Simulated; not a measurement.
**Geometry relaxation, with input and output: C$_{9}$O (part 3 of 3)**

Continued. System: C$_{9}$O (slab, 10 atoms in the cell). Method: DFT PBE+D3(BJ), scalar-relativistic, plane waves, PAW, no spin polarisation; cutoff 420 eV, 12×12×1 k-mesh, Gaussian smearing of 0.1 eV. The structure derives from an entry of the Crystallography Open Database. The input holds or restrains some coordinates. It belongs to a series of runs on one base structure; here: CO put at a bridge C-C site.

Geometry of the input (Å; fractional positions):
```
2.4650  0.0000  0.0000
-1.2325  2.1347  0.0000
0.0000  0.0000  30.2577
C  0.0000  0.0000  0.2809
C  0.6667  0.3333  0.2809
C  0.0000  0.0000  0.3923
C  0.3333  0.6667  0.3923
C  0.0000  0.0000  0.5036
C  0.6667  0.3333  0.5036
C  0.0000  0.0000  0.6150
C  0.3333  0.6667  0.6150
C  0.1667  0.3333  0.6612
O  0.1667  0.3333  0.6992
```

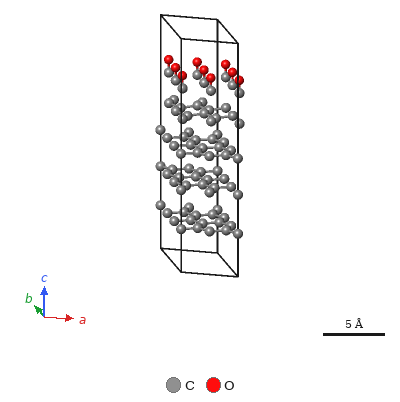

Fig. 1: The geometry at step 19 of the log (ball-and-stick view of the 2 × 3 repeat of the cell, with the vacuum cut short, seen slightly off an axis).

**Output, continued**
```
  k-point 2: bands = ["-23.2201", "-17.4313", "-17.3237", "-17.2297", "-16.9629", "-8.5441", "-5.9814", "-5.5537", "-5.3154", "-4.8329", "-4.3954", "-3.8160", "-3.7856", "-3.7368", "-3.4399", "-2.8443", "-2.6521", "-2.6512", "-2.6307", "-2.5808", "-2.2891", "5.9784", "6.9032", "7.0972", "7.4644", "7.9846", "8.2146", "8.5405", "9.0679", "9.8198", "9.8427"]
  k-point 42: bands = ["-22.0760", "-13.7783", "-13.6918", "-13.6179", "-13.3413", "-9.0273", "-8.9928", "-8.9396", "-8.6476", "-7.4485", "-7.4223", "-7.3697", "-7.0810", "-7.0706", "-6.7293", "-4.8615", "-1.7305", "-1.5527", "-1.2562", "-0.8080", "-0.4522", "3.0960", "4.1082", "4.3357", "4.5435", "4.7279", "5.0744", "10.9298", "11.5038", "12.0826", "12.5317"]
--- Relaxed structure (34 steps of the walk, 33 accepted, 0 SCFs on fresh bases) ---
  F+E_penalty+E_count = -2824.11211904 eV   max|allowed force component| = 1.503e-2 eV/Å
  atoms:
    - { symbol: C, position: [1.2767564790233262e-17, 0.0, 0.2809206996] }
    - { symbol: C, position: [0.66666666665, 0.3333333332999999, 0.28092069179999996] }
    - { symbol: C, position: [1.2767564790233262e-17, 0.0, 0.3922716013] }
    - { symbol: C, position: [0.33333333335, 0.6666666666999999, 0.3922715935] }
    - { symbol: C, position: [-0.022875817334043345, -0.04575163466808672, 0.503594381402601] }
    - { symbol: C, position: [0.6437851996893271, 0.28757039937865425, 0.5035858909924379] }
    - { symbol: C, position: [-0.023857503725574988, -0.04771500745115, 0.6154489400091355] }
    - { symbol: C, position: [0.3095353056282686, 0.6190706112565371, 0.615457040740881] }
    - { symbol: C, position: [0.13212359989022918, 0.26424719978045835, 0.7276932102005788] }
    - { symbol: O, position: [0.1322336117244593, 0.2644672234489186, 0.7651714792191191] }
```

**Trajectory as extended XYZ (Å, eV, eV/Å), 10 of the 34 frames kept, from step=1 to step=34**
```
10
Lattice="2.4650 0.0000 0.0000 -1.2325 2.1347 0.0000 0.0000 0.0000 30.2577" Properties=species:S:1:pos:R:3:forces:R:3 step=1 energy=-2820.98056
C     0.0000    0.0000    8.5000    0.0000   0.0000   0.0128
C     1.2325    0.7116    8.5000    0.0000   0.0000  -0.0104
C     0.0000    0.0000   11.8692    0.0000  -0.0001  -0.0124
C     0.0000    1.4232   11.8692    0.0000   0.0001   0.0144
C     0.0000    0.0000   15.2384    0.0000   0.0058   0.0179
C     1.2325    0.7116   15.2384    0.0000  -0.0052   0.0473
C     0.0000    0.0000   18.6076    0.0000  -0.8801   0.0106
C     0.0000    1.4232   18.6076    0.0000   0.8856  -0.0184
C     0.0000    0.7116   20.0077    0.0000  -0.0120  -3.9718
O     0.0000    0.7116   21.1577    0.0000   0.0060   3.9104
10
Lattice="2.4650 0.0000 0.0000 -1.2325 2.1347 0.0000 0.0000 0.0000 30.2577" Properties=species:S:1:pos:R:3:forces:R:3 step=5 energy=-2821.06809
C     0.0000    0.0000    8.5000    0.0000   0.0000   0.0133
C     1.2325    0.7116    8.5000    0.0000   0.0000  -0.0100
C     0.0000    0.0000   11.8692    0.0000  -0.0002  -0.0069
C     0.0000    1.4232   11.8692    0.0000   0.0001   0.0207
C     0.0000   -0.0001   15.2804    0.0000   0.0007   0.0038
C     1.2325    0.7113   15.2816    0.0000  -0.0011  -0.0039
C     0.0000   -0.0064   18.4870    0.0000   0.0916   0.0126
C     0.0000    1.4296   18.4840    0.0000  -0.0710  -0.0377
C     0.0000    0.7113   19.8734    0.0000  -0.0304   0.0141
O     0.0000    0.7135   21.0634    0.0000   0.0103  -0.0083
10
Lattice="2.4650 0.0000 0.0000 -1.2325 2.1347 0.0000 0.0000 0.0000 30.2577" Properties=species:S:1:pos:R:3:forces:R:3 step=8 energy=-2821.07225
C     0.0000    0.0000    8.5000    0.0000   0.0000   0.0125
C     1.2325    0.7116    8.5000    0.0000   0.0000  -0.0104
C     0.0000    0.0000   11.8692    0.0000  -0.0001  -0.0184
C     0.0000    1.4232   11.8692    0.0000  -0.0003   0.0092
C     0.0000   -0.0082   15.2021    0.0000   0.0064  -0.0123
C     1.2325    0.7034   15.2027    0.0000  -0.0063   0.0113
C     0.0000    0.0021   18.3608    0.0000   0.0421   0.1361
C     0.0000    1.4370   18.3265    0.0000   0.0215  -0.0919
C     0.0000    0.6997   19.7378    0.0000  -0.0983   0.0633
O     0.0000    0.7207   20.9281    0.0000   0.0352  -0.1004
10
Lattice="2.4650 0.0000 0.0000 -1.2325 2.1347 0.0000 0.0000 0.0000 30.2577" Properties=species:S:1:pos:R:3:forces:R:3 step=12 energy=-2821.25164
C     0.0000    0.0000    8.5000    0.0000   0.0015   0.0068
C     1.2325    0.7116    8.5000    0.0000  -0.0001  -0.0097
C     0.0000    0.0000   11.8692    0.0000   0.0145  -0.1301
C     0.0000    1.4232   11.8692    0.0000  -0.0273  -0.1615
C     0.0000   -0.1370   14.8386    0.0000   0.0198  -0.0337
C     1.2325    0.5749   14.8404    0.0000   0.0065   0.0269
C     0.0000    0.1284   17.8869    0.0000   0.5835  -0.0298
C     0.0000    1.5656   17.6730    0.0000   0.4177  -1.5983
C     0.0000    0.7009   19.2779    0.0000  -1.3890   2.8310
O     0.0000    0.7522   20.4608    0.0000   0.3728  -0.9010
10
Lattice="2.4650 0.0000 0.0000 -1.2325 2.1347 0.0000 0.0000 0.0000 30.2577" Properties=species:S:1:pos:R:3:forces:R:3 step=16 energy=-2822.55089
C     0.0000    0.0000    8.5000    0.0000   0.0051   0.0059
C     1.2325    0.7116    8.5000    0.0000  -0.0044  -0.0105
C     0.0000    0.0000   11.8692    0.0000  -0.0096  -0.1239
C     0.0000    1.4232   11.8692    0.0000  -0.0007  -0.1833
C     0.0000   -0.1085   14.8358    0.0000  -0.0125  -0.1135
C     1.2325    0.6029   14.8314    0.0000   0.0427   0.1355
C     0.0000    0.3905   17.9781    0.0000  -0.9962  -2.9409
C     0.0000    1.7985   17.7195    0.0000   1.1738   2.0208
C     0.0000    0.5237   19.9496    0.0000  -0.3973   1.6132
O     0.0000    0.4648   21.0990    0.0000   0.1987  -0.4047
10
Lattice="2.4650 0.0000 0.0000 -1.2325 2.1347 0.0000 0.0000 0.0000 30.2577" Properties=species:S:1:pos:R:3:forces:R:3 step=19 energy=-2823.66965
C     0.0000    0.0000    8.5000    0.0000   0.0034   0.0082
C     1.2325    0.7116    8.5000    0.0000  -0.0035  -0.0118
C     0.0000    0.0000   11.8692    0.0000   0.0064  -0.0443
C     0.0000    1.4232   11.8692    0.0000  -0.0094  -0.0667
C     0.0000   -0.0588   15.0167    0.0000  -0.0471  -0.3150
C     1.2325    0.6521   15.0125    0.0000   0.0701  -0.1708
C     0.0000    0.4587   17.8747    0.0000  -1.2417  -1.8367
C     0.0000    1.8577   17.7660    0.0000   1.2195   1.7231
C     0.0000    0.4244   20.5243    0.0000  -0.0665  -0.3011
O     0.0000    0.3657   21.6499    0.0000   0.0688   1.0158
10
Lattice="2.4650 0.0000 0.0000 -1.2325 2.1347 0.0000 0.0000 0.0000 30.2577" Properties=species:S:1:pos:R:3:forces:R:3 step=23 energy=-2824.07121
C     0.0000    0.0000    8.5000    0.0000   0.0007   0.0090
C     1.2325    0.7116    8.5000    0.0000  -0.0014  -0.0114
C     0.0000    0.0000   11.8692    0.0000  -0.0073  -0.0538
C     0.0000    1.4232   11.8692    0.0000   0.0123  -0.0709
C     0.0000    0.1061   15.0024    0.0000  -0.0008  -0.0139
C     1.2325    0.8169   15.0016    0.0000   0.0098  -0.0011
C     0.0000    0.3649   18.1266    0.0000  -0.0828   0.0042
C     0.0000    1.7870   18.1263    0.0000   0.0705   0.0390
C     0.0000    0.3231   21.3076    0.0000  -0.0001  -0.0342
O     0.0000    0.3239   22.4407    0.0000  -0.0009   0.1333
10
Lattice="2.4650 0.0000 0.0000 -1.2325 2.1347 0.0000 0.0000 0.0000 30.2577" Properties=species:S:1:pos:R:3:forces:R:3 step=27 energy=-2824.11038
C     0.0000    0.0000    8.5000    0.0000  -0.0001   0.0103
C     1.2325    0.7116    8.5000    0.0000  -0.0008  -0.0115
C     0.0000    0.0000   11.8692    0.0000  -0.0046  -0.0059
C     0.0000    1.4232   11.8692    0.0000   0.0090   0.0001
C     0.0000    0.1992   15.2314    0.0000  -0.0253   0.0027
C     1.2325    0.9103   15.2311    0.0000   0.0221   0.0034
C     0.0000    0.2149   18.6186    0.0000   0.0522  -0.0225
C     0.0000    1.6391   18.6177    0.0000  -0.0541   0.0222
C     0.0000    0.3075   22.0226    0.0000   0.0003  -0.0064
O     0.0000    0.3064   23.1566    0.0000   0.0012   0.0076
10
Lattice="2.4650 0.0000 0.0000 -1.2325 2.1347 0.0000 0.0000 0.0000 30.2577" Properties=species:S:1:pos:R:3:forces:R:3 step=30 energy=-2824.11097
C     0.0000    0.0000    8.5000    0.0000  -0.0002   0.0101
C     1.2325    0.7116    8.5000    0.0000  -0.0003  -0.0121
C     0.0000    0.0000   11.8692    0.0000  -0.0024   0.0002
C     0.0000    1.4232   11.8692    0.0000   0.0041   0.0059
C     0.0000    0.1020   15.2544    0.0000   0.0177  -0.0027
C     1.2325    0.8139   15.2541    0.0000  -0.0182  -0.0038
C     0.0000    0.1273   18.6229    0.0000  -0.0474   0.0083
C     0.0000    1.5496   18.6236    0.0000   0.0439  -0.0007
C     0.0000    0.3763   22.0528    0.0000   0.0014   0.0011
O     0.0000    0.3749   23.1870    0.0000   0.0014  -0.0062
10
Lattice="2.4650 0.0000 0.0000 -1.2325 2.1347 0.0000 0.0000 0.0000 30.2577" Properties=species:S:1:pos:R:3:forces:R:3 step=34 energy=-2824.11212
C     0.0000    0.0000    8.5000    0.0000   0.0007   0.0099
C     1.2325    0.7116    8.5000    0.0000  -0.0001  -0.0120
C     0.0000    0.0000   11.8692    0.0000   0.0012  -0.0018
C     0.0000    1.4232   11.8692    0.0000  -0.0024   0.0027
C     0.0000   -0.0977   15.2376    0.0000  -0.0021   0.0009
C     1.2325    0.6139   15.2373    0.0000   0.0022   0.0025
C     0.0000   -0.1019   18.6220    0.0000   0.0079  -0.0038
C     0.0000    1.3216   18.6223    0.0000  -0.0082   0.0016
C     0.0000    0.5641   22.0183    0.0000   0.0018  -0.0150
O     0.0000    0.5646   23.1523    0.0000  -0.0013   0.0150
```

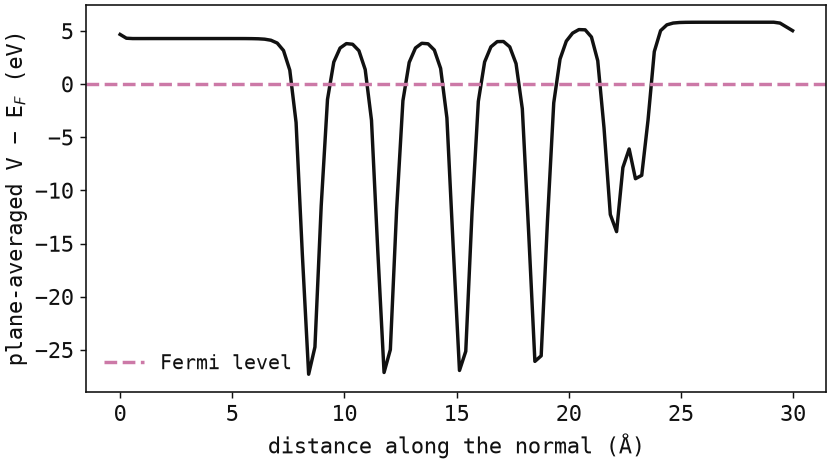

Fig. 2: Plane average of the electrostatic potential energy of an electron across the cell, from the Fermi level. The vacuum level lies 5.82 eV above the Fermi level on the upper side and 4.29 eV on the lower.

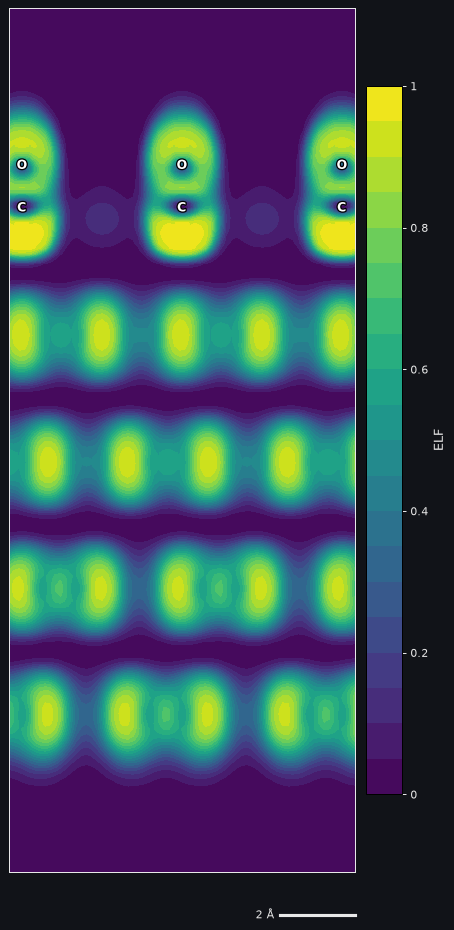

Fig. 3: Electron localisation function on the (110) plane of the calculation cell, a cut from vacuum to vacuum. Atoms in the plane: C and O. C–O (1.13 Å): the ELF peaks at about 0.85 between the atoms (inside overlapping PAW spheres, so only a guide) (a multiple bond by its length, whose ELF region spreads away from the axis). The plotted fields are those of the smooth pseudo-waves, so they aren't physical inside the PAW spheres.

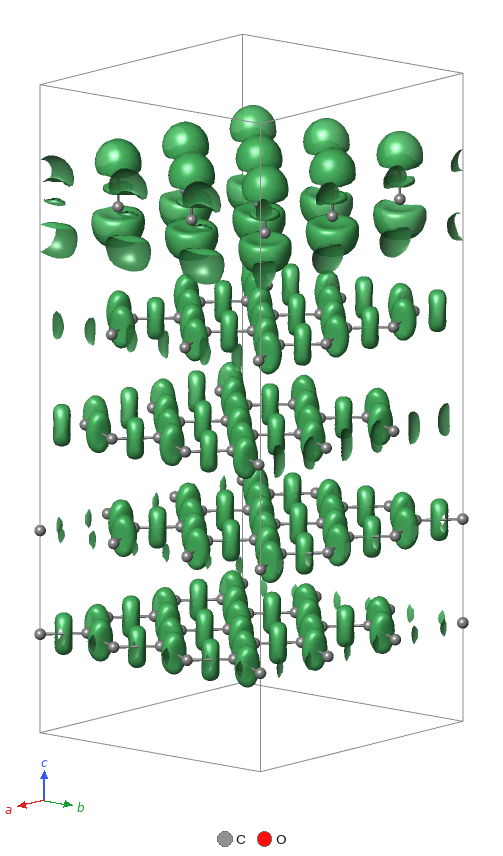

Fig. 4: Isosurface of the ELF at 0.8 (green), seen at an oblique angle. Only the valence region is drawn (cores and ρ < 0.01 e/Å³ removed). Sticks mark near contacts. Values along some short contacts: C–O (1.13 Å): the ELF peaks at about 0.85 between the atoms (inside overlapping PAW spheres, so only a guide) (a multiple bond by its length, whose ELF region spreads away from the axis). C–C (1.42 Å): the ELF peaks at about 0.95 between the atoms (a covalent bond).

**Key numbers**

- outcome: converged under the restraints of the input
- electrons treated: 42
- free energy: −2824.1121 eV
- work function, top face: 5.82 eV
- work function, bottom face: 4.29 eV
- Fermi energy: 1.504 eV
- gap on the k-point mesh: none (metallic)
- final volume: 159.22 Å³
- work function (upper face): 5.82 eV
- largest force (length of the vector) at the end, held atoms and coordinates included: 0.015 eV/Å
- wall time: 5.5 min (CPU time 11 min)
- peak memory: 0.66 GiB

**Remarks**

The program warns: the exchange-correlation potential is rough where the density is thin.

Hardware: 2 threads of AMD EPYC 7R43 (Zen 3). The host was shared, and the program was a development build.
